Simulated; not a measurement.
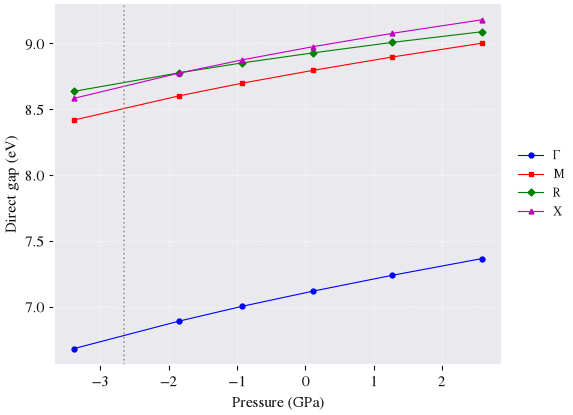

Direct gap at each named k point. One run is left out (dotted line).

System: cubic perovskite-type CsCaF$_{3}$, space group Pm-3m, 5 atoms in the cell. The cell is scaled uniformly. PBEsol, all-electron LAPW, no spin polarisation, no spin-orbit coupling, 6×6×6 k mesh.

```csv
pressure,Γ (eV),M (eV),R (eV),X (eV),volume (Å³/atom)
−3.4 GPa,6.68,8.42,8.64,8.58,19.58
−1.8 GPa,6.89,8.60,8.78,8.78,18.85
−0.9 GPa,7.00,8.70,8.85,8.88,18.48
0.1 GPa,7.12,8.79,8.93,8.97,18.11
1.3 GPa,7.24,8.90,9.01,9.08,17.74
2.6 GPa,7.37,9.00,9.09,9.18,17.37
```

> What does the missing run, at −2.7 GPa, give?

Fits through the other points give 6.78 eV at Γ, 8.51 eV at M, 8.70 eV at R and 8.68 eV at X (parabolas). The run itself gives 6.78, 8.51, 8.71 and 8.68 eV, within 0.01 eV of the estimates.

> What are the pressure coefficients?

Straight lines through the points have slopes of +114 at Γ, +97 at M, +76 at R and +100 at X (meV per GPa). The points bend away from straight lines by up to 0.03 eV, so these are means over the range.

The smallest gap over all k points computed is 6.62, 6.73, 6.85, 6.97, 7.10, 7.24 and 7.36 eV in turn; it lies up to 0.06 eV under the lowest value plotted. LDA, GGA and most meta-GGA functionals understate gaps. The cell comes from a database of computed structures, and whether it is the stable form of this composition wasn't checked.

Timing: 7 timed runs behind this (PBEsol single point; inputs of 5 atoms) took 8 to 8.7 s of wall time each (median 8.4 s), on 4 threads of Arm Neoverse V1. Launch command: `dft run input.yaml --threads 4 --pin off --max-ram 12288MiB --backend cpu --events-out ev --progress --plain --runs-dir out`. The hosts were shared, so the times are rough. The program was a development build.
